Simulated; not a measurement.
Geometry relaxation of MoSi₂ (part 1 of 2)

The run: geometry relaxation of MoSi₂ (3 atoms in the cell). Method and program: DFT, PBE, plane waves, PAW, no spin polarisation.

The structure derives from an entry of the Crystallography Open Database. Some settings of this run were made unusual or wrong on purpose. Figures and captions count atoms from 1; the log counts them from 0 in places.

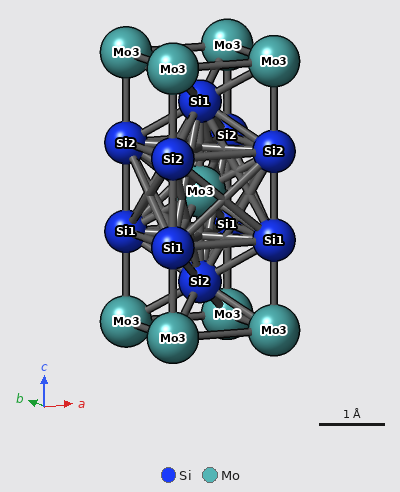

Fig. 1: The input geometry (ball-and-stick view of the cell 2 times as large as that of the calculation, set on its symmetry axes, seen at an oblique angle; atoms are numbered from 1 in the order of the input).

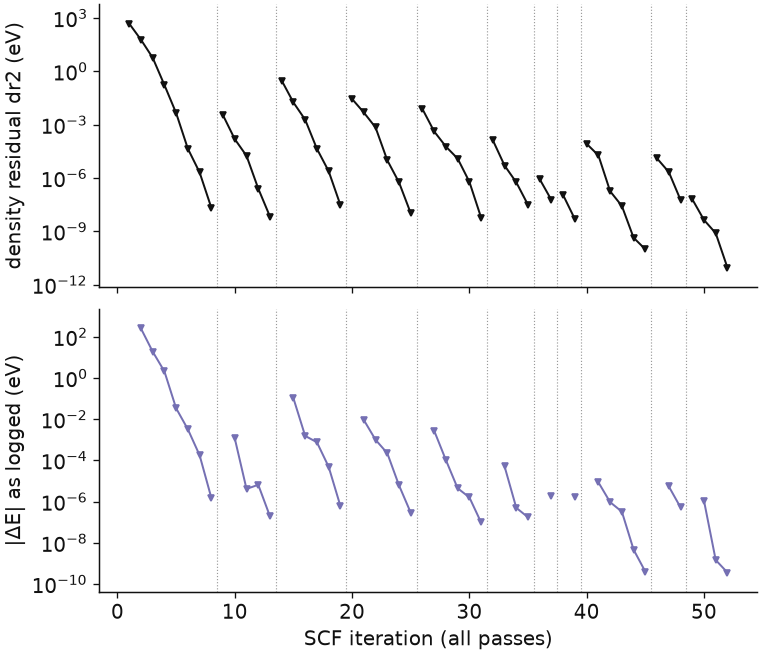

Fig. 2: Convergence of the self-consistent field: density residual dr2 and size of the energy change against the SCF iteration. The dotted lines part the SCF passes of the relaxation: geometry steps, rejected trials and re-solves on a re-selected basis. The 11 passes take 2 to 8 iterations each, 52 in all.

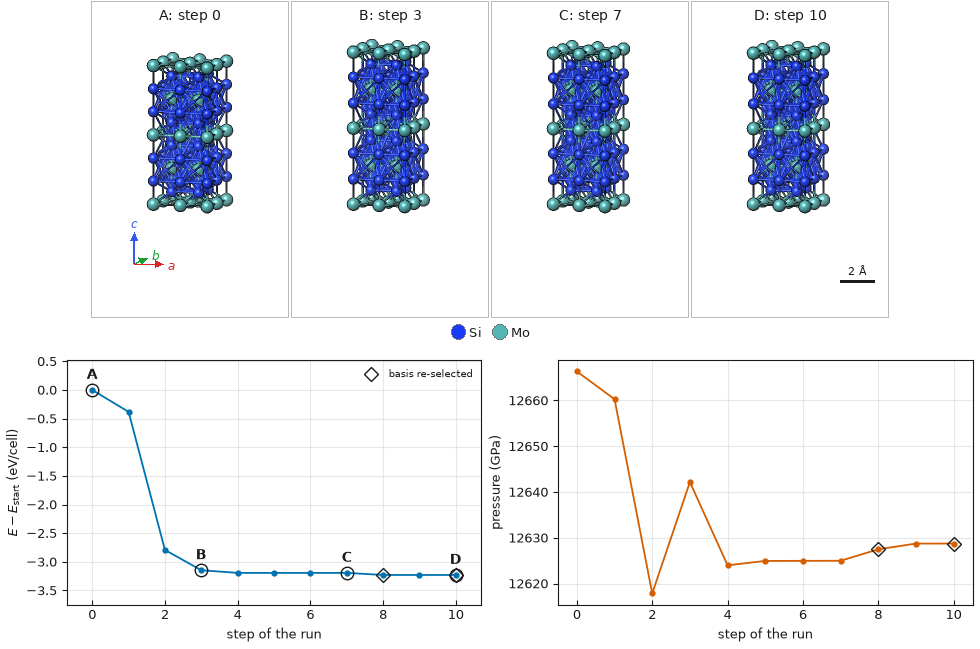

Fig. 3: Frames of the relaxation (ball-and-stick view of the cell 2 times as large as that of the calculation, set on its symmetry axes, repeated 2 × 2 × 2, seen slightly off an axis) above the curves, on which the letters mark them (the first geometry is step 0 here and step 1 in the log).

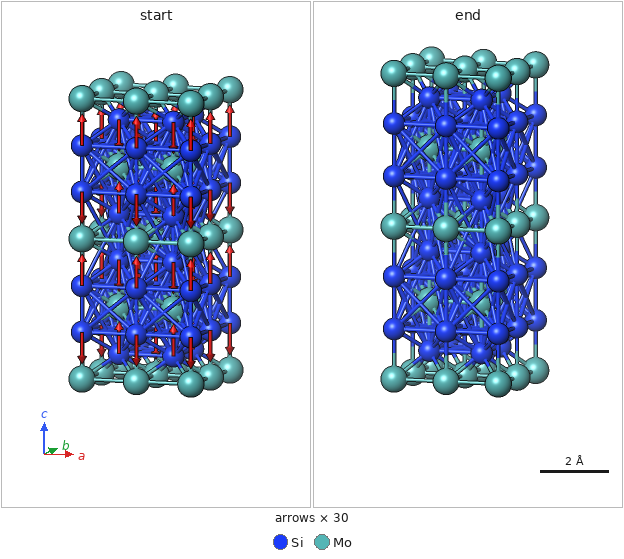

Fig. 4: Before (left) and after (right) the relaxation, at one scale (ball-and-stick view of the cell 2 times as large as that of the calculation, set on its symmetry axes, repeated 2 × 2 × 2, seen slightly off an axis). The red arrows give the displacements (without the part carried along by the change of the cell), magnified 30 times. The largest moves relative to the cell, 0.033 Å, are those of Si1 and Si2. Mo stays in place. The drawn cell changes at constant volume: a = b 1.719 → 1.647 Å (−4.2 %), c 4.207 → 4.586 Å (+9.0 %). Among the contacts that change: Si1–Si2 1.388 → 1.578 Å, Si1–Si1 2.430 → 2.572 Å, Si1–Mo3 1.410 → 1.504 Å, Mo3–Mo3 1.719 → 1.647 Å. The space group stays I4/mmm (No. 139). After 8 geometry steps the energy has fallen by 3.230 eV per cell of the calculation. The largest force component goes from 21 to 0.0023 eV/Å. The pressure goes from 12666.33 to 12628.73 GPa. 1 further SCF at an unchanged geometry re-selected the plane-wave basis for the new cell. The energy change given includes the shifts at the re-selections in mid-walk, which come without any move. A last SCF at the same geometry on a re-selected plane-wave basis shifts the energy by −0.1 meV per cell of the calculation. (Atoms are counted from 1 in the order of the input.)

The input that produced these results follows, with the program's output.

### Input file
```yaml
crystal:
  lattice:
    - [-0.85956851, 0.85956851, 2.10373674]
    - [0.85956851, -0.85956851, 2.10373674]
    - [0.85956851, 0.85956851, -2.10373674]
  atoms:
    - { symbol: Si, position: [0.3350991375, 0.3350991375, 0.0] }
    - { symbol: Si, position: [0.6649008625, 0.6649008625, 0.0] }
    - { symbol: Mo, position: [0.0, 0.0, 0.0] }
basis:
  ecutwfc: 420
kpoints:
  mp_grid: { grid: [18, 18, 18] }
hamiltonian:
  xc: pbe
scf:
  occupations: { method: gaussian, width: 0.1 }
  max_iter: 80
output:
  forces: true
  eigenvalues: true
  stress: true
relax:
  adjacent_minimum: "off"
  f_tol: 0.01
  max_steps: 30
  cell: { stress_tol: 0.1, fix: [volume] }
```

Launch command:
```bash
dft run input.yaml --threads 1 --pin off --max-ram 2560MiB --backend cpu --events-out ev --progress --plain --runs-dir out
```

### Log
```
The last accepted step is kept in [file] (removed where the run ends without a failure and the disk answers)
Engine: dft, x86_64-unknown-linux-gnu
Pseudopotentials: kind: paw
Pseudopotential: Si, paw, valence charge 4, recommended cutoff 420 eV (normal), Si.paw
Pseudopotential: Mo, paw, valence charge 14, recommended cutoff 420 eV (normal), Mo.paw
Functional definition: PBE
  parameter kappa = 0.804
  parameter beta = 0.06672455060314922
  exchange = pbe_x(kappa = kappa, mu = beta*pi^2/3)
  correlation = pbe_c(beta = beta)
Crystal: 3 atoms, lattice volume = 6.217 Å³
Basis set: ecut = 420 eV, 115 PW (Γ), exchange–correlation on 36×36×36 points (8 copies of the dense FFT grid, shifted against one another)
Bands: 15, of which v1, the nominal top of the filled ones, is band 11 counted from 1 (10 counted from 0)
Symmetry: 16 space group operations
Space group: I4/mmm (ITA 139), of the structure as read, at distance tolerance 1.8e-5 Å
k-points: 480 of 5832
Non-local potential: Si, projectors of the file, l = 0: 2, l = 1: 2, l = 2: 2
Non-local potential: Mo, projectors of the file, l = 0: 3, l = 1: 2, l = 2: 2, l = 3: 1
PAW form: soft (Blöchl's): semilocal exchange-correlation on the pseudo side does not see the compensation charge
PAW one-centre angular grid: Si, 110 points (default); XC on 64 Gauss nodes
PAW one-centre angular grid: Mo, 590 points (default); XC on 64 Gauss nodes
Initial density: superposition of atomic densities (neutral atoms: chi_scale 0, normalization atom), corrected by the library's trained network
Initial wavefunctions: pseudopotential atomic-orbital guess
Functional: x = pbe(κ = 0.804, μ = 0.2195149727645171), c = pbe(β = 0.06672455060314922)
SCF iter   1: F=—  HF=-6203.656611 eV  |F-HF|=—  |Δ(HF+E_count)|=         —  Δρ=3.82e0  dr2=4.89e2  ethr=1.77e-3  ⟨swp⟩=28.7  Hψ=135733  notcnv=0  defer=6
preconditioner: auto → LDOS  [metal: Δε(μ)=0.010 eV  Ē_g=37.489 eV  σ=0.100 eV  W_gap=0.05  n_scr=2 (ndim 8)  ℏωp=67.0 eV  f_vac=0.187  D(μ)=0.57/eV (n_scr^D=10)  β→1.0]
SCF iter   2: F=—  HF=-5946.178546 eV  |F-HF|=—  |Δ(HF+E_count)|=    2.57e2  Δρ=1.23e0  dr2=6.11e1  ethr=1.77e-3  ⟨swp⟩=15.3  Hψ=69144  notcnv=0  defer=473
preconditioner: auto → none  [metal: Δε(μ)=0.034 eV  Ē_g=37.883 eV  σ=0.100 eV  W_gap=0.19  n_scr=2 (ndim 8)  ℏωp=66.6 eV  f_vac=0.009  D(μ)=0.48/eV (n_scr^D=2)  β→0.5]
SCF iter   3: F=—  HF=-5926.836130 eV  |F-HF|=—  |Δ(HF+E_count)|=    1.93e1  Δρ=3.92e-1  dr2=5.89e0  ethr=1.77e-3  ⟨swp⟩=14.2  Hψ=53104  notcnv=0  defer=346
SCF iter   4: F=—  HF=-5924.715118 eV  |F-HF|=—  |Δ(HF+E_count)|=    2.12e0  Δρ=1.30e-1  dr2=1.73e-1  ethr=1.77e-3  ⟨swp⟩=9.8  Hψ=35114  notcnv=0  defer=239
SCF iter   5: F=—  HF=-5924.749358 eV  |F-HF|=—  |Δ(HF+E_count)|=   3.42e-2  Δρ=1.56e-2  dr2=4.55e-3  ethr=7.88e-4  ⟨swp⟩=5.8  Hψ=19348  notcnv=0  defer=156
SCF iter   6: F=—  HF=-5924.752629 eV  |F-HF|=—  |Δ(HF+E_count)|=   3.27e-3  Δρ=2.04e-3  dr2=4.50e-5  ethr=2.07e-5  ⟨swp⟩=4.8  Hψ=20392  notcnv=0  defer=110
SCF iter   7: F=—  HF=-5924.752809 eV  |F-HF|=—  |Δ(HF+E_count)|=   1.80e-4  Δρ=2.94e-4  dr2=2.09e-6  ethr=2.05e-7  ⟨swp⟩=6.0  Hψ=24576  notcnv=0  defer=100
SCF iter   8: F=-5924.752811 eV  HF=-5924.752811 eV  |F-HF|=1.30e-8  |Δ(HF+E_count)|=   1.54e-6  Δρ=3.57e-5  dr2=2.15e-8  ethr=4.55e-10  ⟨swp⟩=33.2  Hψ=135335  notcnv=0
SCF 1 converged in 8 iterations: F = -5924.752811 eV  dr2 = 2.15e-8
  Residual-converged pass: ⟨swp⟩=1.1  Hψ=9168  notcnv=0  max |occ|·‖R‖ = 5.0e-6 eV (tolerance 6.7e-6 eV)  dr2=2.15e-8  dr2_onsite=3.28e-8  max |Δocc| = 1.3e-8
  greatest PAW one-centre occupation: 1.351 electrons in one spin orbital (limit 2), on the Mo atom at site 2 (counted from 0), in its partial waves of l = 1
relax step   1: F+E_penalty+E_count = -5924.75281076 eV  Δ(F+E_penalty+E_count) = +0.000e0 eV  max|allowed force component| = 2.126e1 eV/Å  Δτ_max = 0.0000 Å  P = +12666.332 GPa  Ω = 6.217 Å³  fix = [volume]  reactions: volume +12666.332 GPa  (8 SCF iters, dr2 threshold 1.00e-7 eV, accepted)
Initial density: handed on by an earlier stage of this run
Initial wavefunctions: those handed on with the density
iter 1 solved again at ethr=1.53e-5 eV; its pass at ethr=3.10e-3 eV (dr2=3.37e-3 eV) is discarded
SCF iter   1: F=—  HF=-5925.136219 eV  |F-HF|=—  |Δ(HF+E_count)|=         —  Δρ=1.03e-2  dr2=3.38e-3  ethr=1.53e-5  ⟨swp⟩=2.7  Hψ=70503  notcnv=0
preconditioner: auto → none  [metal: Δε(μ)=0.048 eV  Ē_g=38.401 eV  σ=0.100 eV  W_gap=0.26  n_scr=2 (ndim 8)  ℏωp=66.1 eV  f_vac=0.000  D(μ)=0.42/eV (n_scr^D=2)]
SCF iter   2: F=—  HF=-5925.135053 eV  |F-HF|=—  |Δ(HF+E_count)|=   1.17e-3  Δρ=3.53e-3  dr2=1.55e-4  ethr=1.53e-5  ⟨swp⟩=3.5  Hψ=14241  notcnv=0
SCF iter   3: F=—  HF=-5925.135049 eV  |F-HF|=—  |Δ(HF+E_count)|=   4.14e-6  Δρ=1.35e-3  dr2=1.79e-5  ethr=7.05e-7  ⟨swp⟩=3.8  Hψ=15956  notcnv=0
SCF iter   4: F=—  HF=-5925.135055 eV  |F-HF|=—  |Δ(HF+E_count)|=   6.60e-6  Δρ=1.34e-4  dr2=2.57e-7  ethr=1.36e-9  ⟨swp⟩=25.4  Hψ=101467  notcnv=0
SCF iter   5: F=-5925.135055 eV  HF=-5925.135055 eV  |F-HF|=4.12e-9  |Δ(HF+E_count)|=   1.94e-7  Δρ=1.91e-5  dr2=6.81e-9  ethr=1.17e-9  ⟨swp⟩=13.3  Hψ=56116  notcnv=0
SCF 2 converged in 5 iterations: F = -5925.135055 eV  dr2 = 6.81e-9
  greatest PAW one-centre occupation: 1.352 electrons in one spin orbital (limit 2), on the Mo atom at site 2 (counted from 0), in its partial waves of l = 1
relax step   2: F+E_penalty+E_count = -5925.13505533 eV  Δ(F+E_penalty+E_count) = -3.822e-1 eV  max|allowed force component| = 1.962e1 eV/Å  Δτ_max = 0.0023 Å  P = +12660.266 GPa  Ω = 6.217 Å³  energy of the carried Pulay correction = -1.984e-16 eV  fix = [volume]  reactions: volume +12660.266 GPa  (5 SCF iters, dr2 threshold 3.00e-7 eV, accepted)
Basis set: ecut = 420 eV, 111 PW (Γ), exchange–correlation on 36×36×36 points (8 copies of the dense FFT grid, shifted against one another)
iter 1 solved again at ethr=1.39e-3 eV; its pass at ethr=3.10e-3 eV (dr2=3.06e-1 eV) is discarded
SCF iter   1: F=—  HF=-5927.651639 eV  |F-HF|=—  |Δ(HF+E_count)|=         —  Δρ=8.89e-2  dr2=3.05e-1  ethr=1.39e-3  ⟨swp⟩=1.8  Hψ=84023  notcnv=0  defer=1
preconditioner: auto → none  [metal: Δε(μ)=0.005 eV  Ē_g=38.299 eV  σ=0.100 eV  W_gap=0.03  n_scr=2 (ndim 8)  ℏωp=66.0 eV  f_vac=0.000  D(μ)=0.33/eV (n_scr^D=2)]
SCF iter   2: F=—  HF=-5927.546541 eV  |F-HF|=—  |Δ(HF+E_count)|=   1.05e-1  Δρ=3.26e-2  dr2=1.79e-2  ethr=1.39e-3  ⟨swp⟩=5.8  Hψ=18650  notcnv=0  defer=41
SCF iter   3: F=—  HF=-5927.544984 eV  |F-HF|=—  |Δ(HF+E_count)|=   1.56e-3  Δρ=1.28e-2  dr2=1.93e-3  ethr=8.12e-5  ⟨swp⟩=3.6  Hψ=17915  notcnv=0  defer=2
SCF iter   4: F=—  HF=-5927.545750 eV  |F-HF|=—  |Δ(HF+E_count)|=   7.66e-4  Δρ=1.40e-3  dr2=4.46e-5  ethr=8.76e-6  ⟨swp⟩=3.7  Hψ=16171  notcnv=0  defer=2
SCF iter   5: F=—  HF=-5927.545799 eV  |F-HF|=—  |Δ(HF+E_count)|=   4.97e-5  Δρ=2.58e-4  dr2=2.47e-6  ethr=2.03e-7  ⟨swp⟩=4.7  Hψ=20736  notcnv=0  defer=2
SCF iter   6: F=-5927.545800 eV  HF=-5927.545800 eV  |F-HF|=2.50e-8  |Δ(HF+E_count)|=   6.26e-7  Δρ=3.12e-5  dr2=3.11e-8  ethr=1.36e-9  ⟨swp⟩=23.5  Hψ=86397  notcnv=0
SCF 3 converged in 6 iterations: F = -5927.545800 eV  dr2 = 3.11e-8
  greatest PAW one-centre occupation: 1.368 electrons in one spin orbital (limit 2), on the Mo atom at site 2 (counted from 0), in its partial waves of l = 1
relax step   3: F+E_penalty+E_count = -5927.54579978 eV  Δ(F+E_penalty+E_count) = -2.411e0 eV  max|allowed force component| = 4.267e-1 eV/Å  Δτ_max = 0.0253 Å  P = +12617.824 GPa  Ω = 6.217 Å³  energy of the carried Pulay correction = +3.650e-14 eV  fix = [volume]  reactions: volume +12617.824 GPa  (6 SCF iters, dr2 threshold 3.00e-7 eV, accepted)
Basis set: ecut = 420 eV, 119 PW (Γ), exchange–correlation on 36×36×36 points (8 copies of the dense FFT grid, shifted against one another)
iter 1 solved again at ethr=1.29e-4 eV; its pass at ethr=3.10e-3 eV (dr2=2.83e-2 eV) is discarded
SCF iter   1: F=—  HF=-5927.910534 eV  |F-HF|=—  |Δ(HF+E_count)|=         —  Δρ=4.40e-2  dr2=2.81e-2  ethr=1.29e-4  ⟨swp⟩=2.5  Hψ=87249  notcnv=0
preconditioner: auto → none  [metal: Δε(μ)=0.016 eV  Ē_g=37.216 eV  σ=0.100 eV  W_gap=0.09  n_scr=2 (ndim 8)  ℏωp=65.0 eV  f_vac=0.000  D(μ)=0.32/eV (n_scr^D=2)]
SCF iter   2: F=—  HF=-5927.901303 eV  |F-HF|=—  |Δ(HF+E_count)|=   9.23e-3  Δρ=1.99e-2  dr2=4.90e-3  ethr=1.28e-4  ⟨swp⟩=3.2  Hψ=12394  notcnv=0  defer=2
SCF iter   3: F=—  HF=-5927.900293 eV  |F-HF|=—  |Δ(HF+E_count)|=   1.01e-3  Δρ=3.75e-3  dr2=7.05e-4  ethr=2.23e-5  ⟨swp⟩=3.7  Hψ=16674  notcnv=0
SCF iter   4: F=—  HF=-5927.900067 eV  |F-HF|=—  |Δ(HF+E_count)|=   2.26e-4  Δρ=8.82e-4  dr2=1.01e-5  ethr=3.21e-6  ⟨swp⟩=3.9  Hψ=16056  notcnv=0
SCF iter   5: F=—  HF=-5927.900073 eV  |F-HF|=—  |Δ(HF+E_count)|=   6.19e-6  Δρ=1.32e-4  dr2=5.73e-7  ethr=4.57e-8  ⟨swp⟩=4.5  Hψ=20005  notcnv=0
SCF iter   6: F=-5927.900073 eV  HF=-5927.900073 eV  |F-HF|=5.03e-9  |Δ(HF+E_count)|=   2.91e-7  Δρ=1.94e-5  dr2=1.06e-8  ethr=1.36e-9  ⟨swp⟩=22.5  Hψ=78928  notcnv=0
SCF 4 converged in 6 iterations: F = -5927.900073 eV  dr2 = 1.06e-8
  greatest PAW one-centre occupation: 1.374 electrons in one spin orbital (limit 2), on the Mo atom at site 2 (counted from 0), in its partial waves of l = 1
relax step   4: F+E_penalty+E_count = -5927.90007347 eV  Δ(F+E_penalty+E_count) = -3.543e-1 eV  max|allowed force component| = 4.259e0 eV/Å  Δτ_max = 0.0017 Å  P = +12642.172 GPa  Ω = 6.217 Å³  energy of the carried Pulay correction = +1.322e-16 eV  fix = [volume]  reactions: volume +12642.172 GPa  (6 SCF iters, dr2 threshold 3.00e-7 eV, accepted)
iter 1 solved again at ethr=3.54e-5 eV; its pass at ethr=3.10e-3 eV (dr2=7.78e-3 eV) is discarded
SCF iter   1: F=—  HF=-5927.948951 eV  |F-HF|=—  |Δ(HF+E_count)|=         —  Δρ=1.49e-2  dr2=7.62e-3  ethr=3.54e-5  ⟨swp⟩=2.7  Hψ=76483  notcnv=0
preconditioner: auto → none  [metal: Δε(μ)=0.014 eV  Ē_g=37.309 eV  σ=0.100 eV  W_gap=0.08  n_scr=2 (ndim 8)  ℏωp=65.1 eV  f_vac=0.000  D(μ)=0.28/eV (n_scr^D=2)]
SCF iter   2: F=—  HF=-5927.946193 eV  |F-HF|=—  |Δ(HF+E_count)|=   2.76e-3  Δρ=5.14e-3  dr2=4.18e-4  ethr=3.47e-5  ⟨swp⟩=3.6  Hψ=15265  notcnv=0
SCF iter   3: F=—  HF=-5927.946089 eV  |F-HF|=—  |Δ(HF+E_count)|=   1.04e-4  Δρ=2.35e-3  dr2=5.90e-5  ethr=1.90e-6  ⟨swp⟩=3.4  Hψ=15028  notcnv=0
SCF iter   4: F=—  HF=-5927.946084 eV  |F-HF|=—  |Δ(HF+E_count)|=   4.47e-6  Δρ=1.00e-3  dr2=1.25e-5  ethr=2.68e-7  ⟨swp⟩=3.0  Hψ=13034  notcnv=0
SCF iter   5: F=—  HF=-5927.946083 eV  |F-HF|=—  |Δ(HF+E_count)|=   1.61e-6  Δρ=2.06e-4  dr2=6.15e-7  ethr=5.66e-8  ⟨swp⟩=3.6  Hψ=15393  notcnv=0
SCF iter   6: F=-5927.946083 eV  HF=-5927.946083 eV  |F-HF|=2.03e-9  |Δ(HF+E_count)|=   9.73e-8  Δρ=2.14e-5  dr2=5.95e-9  ethr=1.36e-9  ⟨swp⟩=21.6  Hψ=78910  notcnv=0
SCF 5 converged in 6 iterations: F = -5927.946083 eV  dr2 = 5.95e-9
  greatest PAW one-centre occupation: 1.373 electrons in one spin orbital (limit 2), on the Mo atom at site 2 (counted from 0), in its partial waves of l = 1
relax step   5: F+E_penalty+E_count = -5927.94608293 eV  Δ(F+E_penalty+E_count) = -4.601e-2 eV  max|allowed force component| = 5.354e-1 eV/Å  Δτ_max = 0.0048 Å  P = +12623.980 GPa  Ω = 6.217 Å³  energy of the carried Pulay correction = -6.612e-17 eV  fix = [volume]  reactions: volume +12623.980 GPa  (6 SCF iters, dr2 threshold 3.00e-7 eV, accepted)
iter 1 solved again at ethr=6.40e-7 eV; its pass at ethr=3.10e-3 eV (dr2=1.41e-4 eV) is discarded
```

Timing: a run of the calculation behind this (3 atoms in its input) needed 2.5 min of wall time on one thread of AMD EPYC (Zen 3), with a peak memory of 0.49 GiB. The host was shared, and the program was a development build.
